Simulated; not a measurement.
Ir12O: single-point calculation (part 2 of 2)

Ir12O (slab, 13 atoms in the cell); DFT PBE+D3(BJ), scalar-relativistic, plane waves, PAW, PAW set soft_1, no spin polarisation; cutoff 420 eV, 5×5×1 k-mesh, Gaussian smearing of 0.1 eV. The structure derives from an entry of the Crystallography Open Database.

Geometry of the input (Å; fractional positions):
```
5.4309  0.0000  0.0000
0.0000  5.4309  0.0000
0.0000  0.0000  21.0014
Ir 0.2500  0.2500  0.1905
Ir 0.2500  0.7500  0.1905
Ir 0.7500  0.2500  0.1905
Ir 0.7500  0.7500  0.1905
Ir 0.0000  0.0000  0.2786
Ir 0.0000  0.5000  0.2786
Ir 0.5000  0.0000  0.2786
Ir 0.5000  0.5000  0.2786
Ir 0.2500  0.2500  0.3667
Ir 0.2500  0.7500  0.3667
Ir 0.7500  0.2500  0.3667
Ir 0.7500  0.7500  0.3667
O  0.3333  0.4167  0.4857
```

## Output, continued
```
  k-point 0: bands = ["-90.6200", "-90.5944", "-90.5840", "-90.5421", "-89.9797", "-89.8072", "-89.7378", "-89.6938", "-89.6495", "-89.6263", "-89.6182", "-89.5903", "-47.7236", "-47.7186", "-47.6495", "-47.6475", "-47.5051", "-47.4712", "-47.4482", "-47.3097", "-47.2640", "-47.2595", "-47.1969", "-47.1940", "-46.8870", "-46.8617", "-46.7702", "-46.7481", "-46.7410", "-46.6390", "-46.6364", "-46.6314", "-46.6243", "-46.5691", "-46.4972", "-46.4784", "-46.4512", "-46.4399", "-46.3765", "-46.3718", "-46.3670", "-46.3540", "-46.3498", "-46.3267", "-46.2799", "-46.2767", "-46.2520", "-46.2439", "-12.8032", "-7.4729", "-4.9881", "-4.9868", "-4.9256", "-4.7689", "-4.6283", "-4.6250", "-4.5961", "-4.4377", "-4.1895", "-4.0326", "-4.0313", "-2.8326", "-2.8259", "-2.8231", "-2.6031", "-1.7466", "-1.7372", "-1.5133", "-1.5066", "-1.4181", "-1.3154", "-1.3109", "-1.1305", "-1.1255", "-1.1175", "-1.0834", "-0.8992", "-0.8969", "-0.8277", "-0.8200", "-0.7481", "-0.7464", "0.1050", "0.7099", "0.8038", "0.8368", "0.8484", "1.0744", "1.3449", "1.5072", "1.5303", "1.5371", "1.6055", "1.8883", "1.9813", "2.0101", "2.0400", "2.2465", "2.3360", "2.4436", "2.6319", "2.7124", "2.8496", "2.9471", "3.0662", "3.0692", "3.0969", "3.1340", "3.2921", "3.3732", "3.3889", "3.5464", "3.5467", "3.5550", "3.7812", "4.5712", "4.6720", "4.7069", "5.0188", "5.0739", "5.0908", "5.1987", "6.3590", "6.3861", "7.4264", "7.4280"]
  k-point 1: bands = ["-90.6186", "-90.5935", "-90.5855", "-90.5429", "-89.9795", "-89.8075", "-89.7369", "-89.6947", "-89.6477", "-89.6280", "-89.6168", "-89.5919", "-47.7173", "-47.6782", "-47.6509", "-47.6094", "-47.4996", "-47.4627", "-47.4423", "-47.3248", "-47.3078", "-47.2601", "-47.2450", "-47.1983", "-46.8600", "-46.8531", "-46.7640", "-46.7405", "-46.7082", "-46.6388", "-46.6317", "-46.6117", "-46.5963", "-46.5668", "-46.5104", "-46.4919", "-46.4474", "-46.4388", "-46.3972", "-46.3736", "-46.3720", "-46.3654", "-46.3540", "-46.3278", "-46.3159", "-46.2843", "-46.2746", "-46.2510", "-12.8027", "-7.2010", "-5.1263", "-4.7339", "-4.6908", "-4.5658", "-4.5225", "-4.4495", "-4.3947", "-4.2214", "-4.0437", "-3.9888", "-3.8741", "-3.1567", "-2.6496", "-2.6171", "-2.4860", "-1.9906", "-1.9595", "-1.9034", "-1.8505", "-1.5665", "-1.3951", "-1.2729", "-1.1665", "-0.9686", "-0.9657", "-0.9272", "-0.8480", "-0.7630", "-0.7218", "-0.7135", "-0.6932", "-0.3151", "0.1033", "0.3150", "0.4401", "0.6887", "0.8633", "1.0087", "1.0508", "1.2498", "1.4346", "1.5871", "1.6880", "1.7642", "1.7992", "1.8734", "1.9634", "1.9721", "2.1092", "2.1900", "2.3000", "2.3927", "2.5077", "2.5895", "2.7235", "2.8647", "2.9143", "3.0780", "3.2203", "3.2606", "3.3245", "3.3416", "3.3504", "3.4331", "3.6579", "3.7241", "4.2481", "4.8126", "5.2201", "5.6050", "5.8398", "6.1852", "6.3547", "6.6923", "7.6217", "7.7281"]
  k-point 2: bands = ["-90.6162", "-90.5916", "-90.5884", "-90.5443", "-89.9791", "-89.8078", "-89.7353", "-89.6963", "-89.6438", "-89.6318", "-89.6139", "-89.5948", "-47.7054", "-47.6590", "-47.5693", "-47.5030", "-47.4899", "-47.4522", "-47.4277", "-47.4214", "-47.3637", "-47.3576", "-47.2525", "-47.2062", "-46.8470", "-46.7956", "-46.7541", "-46.7237", "-46.6426", "-46.6325", "-46.6178", "-46.6104", "-46.5571", "-46.5303", "-46.4991", "-46.4909", "-46.4820", "-46.4426", "-46.4364", "-46.4131", "-46.3856", "-46.3774", "-46.3736", "-46.3654", "-46.3519", "-46.3255", "-46.2699", "-46.2563", "-12.8020", "-6.4871", "-5.6520", "-4.2835", "-4.2107", "-4.1821", "-4.1452", "-4.1080", "-4.0002", "-3.9464", "-3.7452", "-3.7342", "-3.4606", "-3.4235", "-3.3522", "-2.7494", "-2.5485", "-2.2350", "-2.1491", "-2.0092", "-1.9044", "-1.3610", "-1.1832", "-1.1743", "-1.1222", "-0.9085", "-0.8329", "-0.6808", "-0.6617", "-0.6338", "-0.5816", "-0.5202", "-0.1859", "-0.0891", "-0.0276", "0.0274", "0.0571", "0.1317", "0.2099", "0.3260", "0.8039", "1.0002", "1.0859", "1.1292", "1.1769", "1.2862", "1.4240", "1.4602", "1.5277", "1.6183", "1.7733", "1.8032", "1.9499", "2.0484", "2.0638", "2.1644", "2.3046", "2.4764", "2.5880", "2.6777", "2.9076", "3.0224", "3.1059", "3.1903", "3.5642", "3.5908", "3.7736", "3.8311", "4.3726", "5.4142", "5.5808", "6.0558", "6.3245", "6.6807", "6.6917", "7.3344", "8.1432", "8.5091"]
  k-point 12: bands = ["-90.6125", "-90.5992", "-90.5831", "-90.5458", "-89.9791", "-89.8065", "-89.7373", "-89.6956", "-89.6440", "-89.6246", "-89.6207", "-89.5951", "-47.6585", "-47.6231", "-47.5679", "-47.5039", "-47.4772", "-47.4562", "-47.4275", "-47.4150", "-47.3659", "-47.3631", "-47.2926", "-47.2576", "-46.8473", "-46.7697", "-46.7277", "-46.6944", "-46.6476", "-46.6169", "-46.5940", "-46.5700", "-46.5535", "-46.5301", "-46.5094", "-46.5078", "-46.4978", "-46.4732", "-46.4398", "-46.4101", "-46.3912", "-46.3889", "-46.3766", "-46.3657", "-46.3527", "-46.3266", "-46.3117", "-46.2882", "-12.8018", "-6.2102", "-5.3723", "-4.1895", "-4.1289", "-4.0368", "-3.9478", "-3.9042", "-3.8405", "-3.7693", "-3.6474", "-3.4345", "-3.3814", "-3.3501", "-3.1612", "-2.6455", "-2.6237", "-2.3919", "-2.1266", "-2.0431", "-1.8754", "-1.6607", "-1.1748", "-1.1437", "-1.1091", "-1.0742", "-1.0444", "-0.9512", "-0.7935", "-0.7409", "-0.5626", "-0.4921", "-0.2170", "-0.0992", "-0.0008", "0.0396", "0.1376", "0.2872", "0.4292", "0.4840", "0.5287", "0.6786", "0.8569", "0.9771", "1.0660", "1.1385", "1.3420", "1.3551", "1.3990", "1.4649", "1.6421", "1.7414", "1.8730", "1.9660", "2.0586", "2.1411", "2.2301", "2.3231", "2.4845", "2.6094", "2.6773", "2.8797", "2.9081", "3.1912", "3.4128", "3.5704", "3.5958", "3.6055", "3.6751", "3.8054", "4.9454", "5.2198", "5.9626", "6.3882", "7.6836", "7.9131", "8.5425", "8.7485"]
```

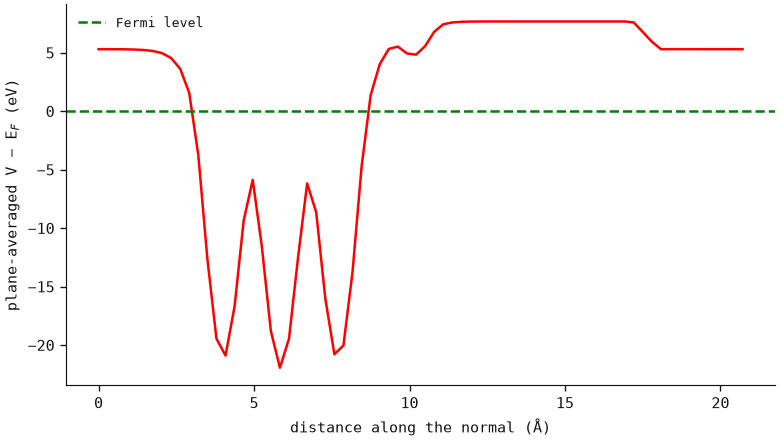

Plane average of the electrostatic potential energy of an electron across the cell, from the Fermi level. The vacuum level lies 7.67 eV above the Fermi level on the upper side and 5.30 eV on the lower.

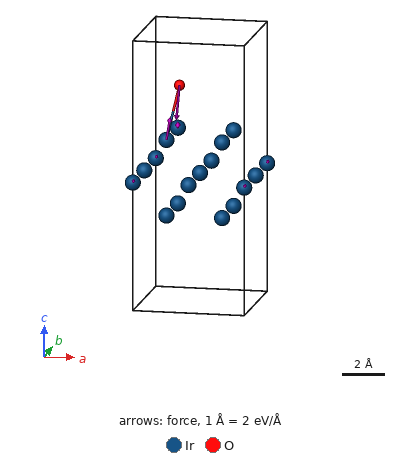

Forces on the atoms as pink arrows (ball-and-stick view of the cell of the calculation, with the vacuum cut short, seen slightly off an axis); the smallest are left out. The largest act on O13 (3.43 eV/Å); Ir9 (2.26 eV/Å). Atoms are counted from 1 in the order of the input and aren't labelled in the picture. The geometry is not a stationary point of this energy.

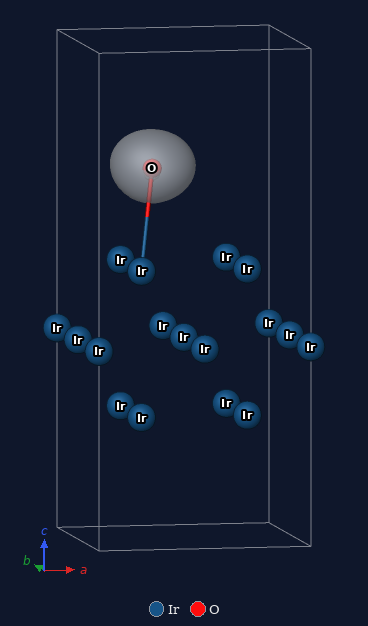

Isosurface of the ELF at 0.6 (grey), seen slightly off an axis. Core shells and regions of very low density are left out. Sticks mark near contacts. The fields are those of the smooth PAW valence density.

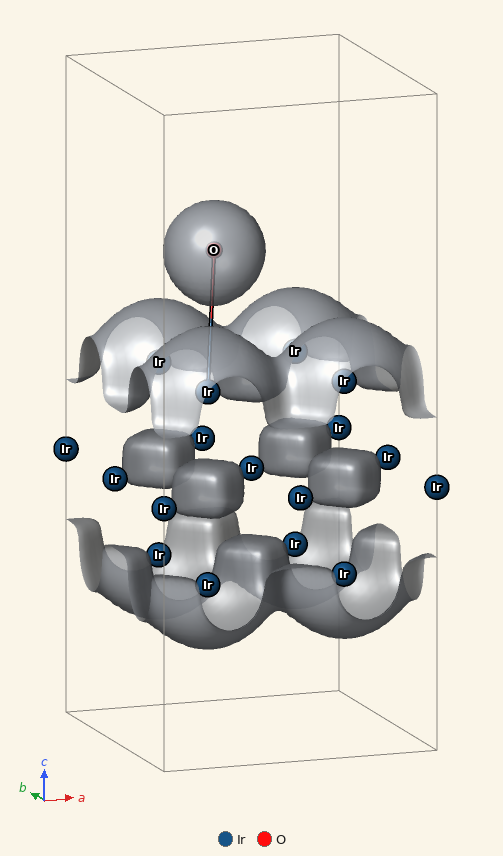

Isosurface of the valence electron density at 0.3 e/Å³ (grey), seen slightly off an axis. Sticks mark near contacts. At this value the density is joined into sheets; it holds about 95 % of the electrons treated as valence (semicore included). It is pinched off along the Ir–O (2.70 Å) contacts. On the grid the lowest density along these lines, outside the cores, is 0.23 e/Å³ (Ir–O, 2.70 Å).

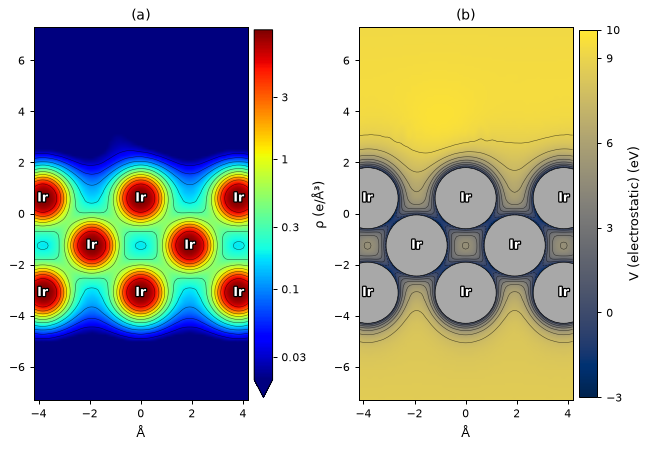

(a) valence charge density (pseudo); (b) electrostatic potential energy of an electron on the (11̄0) plane of the calculation cell, a cut from vacuum to vacuum. Grey discs, where drawn, cover atomic cores. The density dies away to nearly zero in the vacuum.

Timing: the PBE+D3(BJ) single point behind this (13 atoms in its input) needed 2.9 min on 2 threads of Arm Neoverse N1, with a peak memory of 1.5 GiB. The command was `dft run input.yaml --threads 2 --pin off --max-ram 6144MiB --backend cpu --events-out ev --progress --plain --runs-dir out`. The host was shared, so the time is rough. The program was a development build.
